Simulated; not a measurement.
Take the following structure.

Space group R3m:H (No. 160). a = 6.375 Å, b = 6.375 Å, c = 22.423 Å, α = 90.00°, β = 90.00°, γ = 120.00°
```csv
atom,site,symmetry,x,y,z
W,9b,.m,0.8407,0.1593,0.1673
S,3a,3m,0.6667,0.3333,0.2351
S,9b,.m,0.1641,0.8359,0.2374
S,3a,3m,0.6667,0.3333,0.0996
S,9b,.m,0.1641,0.8359,0.0973
```

Question: Say what kind of structure these coordinates give.

Answer: The formula is W$_{3}$S$_{8}$. The structure has R3m (No. 160) symmetry and a rhombohedral (trigonal R) lattice. Cell content 9 W, 24 S; Z = 3. W is coordinated by six S in a trigonal prismatic arrangement at 2.38 to 2.45 Å. Some metal-metal contacts may not be counted. Counting atoms within bonding range gives coordination numbers of S 2 to 3 (mean 2.2). Some metal-metal contacts may not be counted. The contacts within bonding distance build W3S8 layers parallel to (001).

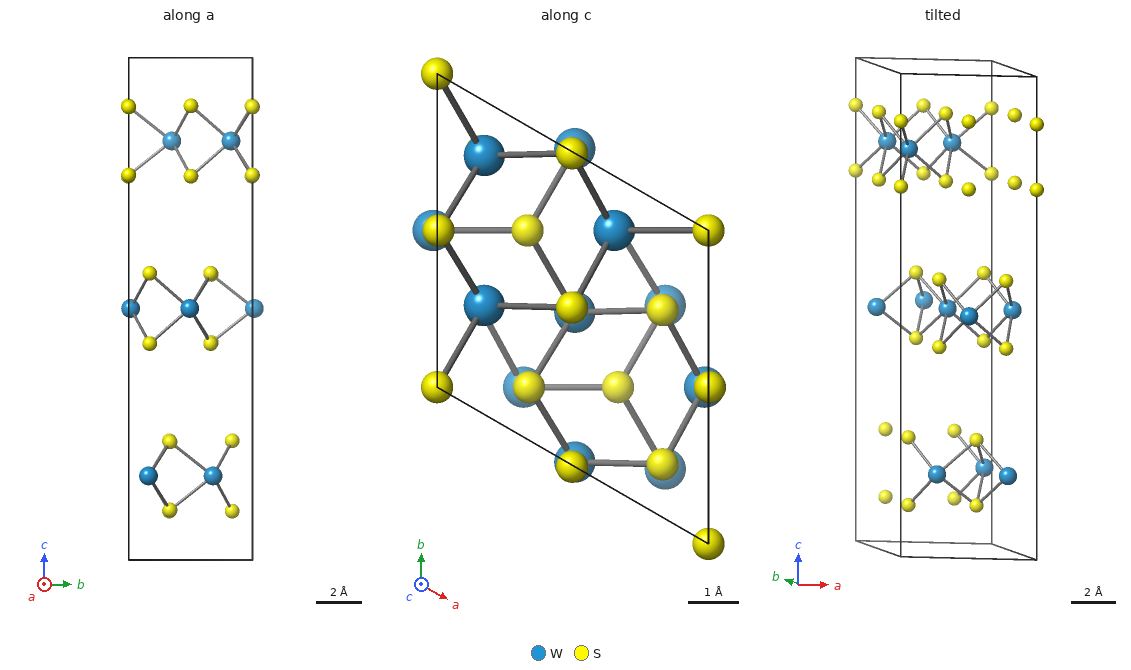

Structure drawing (ball-and-stick), viewed along the a axis, along the c axis and slightly off an axis. The lines enclose the conventional unit cell; boundary atoms appear with their images. Colours: tungsten blue, sulfur yellow.

Provenance: a structure listed in the Materials Project, repeated into a supercell with a point defect put in. The atoms were relaxed in a fixed cell with DFT PBE, scalar-relativistic, plane waves, PAW.

Run time: the PBE relaxation behind this (11 atoms in its input) took 19 s (wall time) on 4 threads of Arm Neoverse V2, with a peak memory of 0.72 GiB. Command: `dft run input.yaml --threads 4 --pin off --max-ram 8192MiB --backend cpu --events-out ev --progress --plain --runs-dir out`. The host was shared, so the time is rough. The program was a development build.
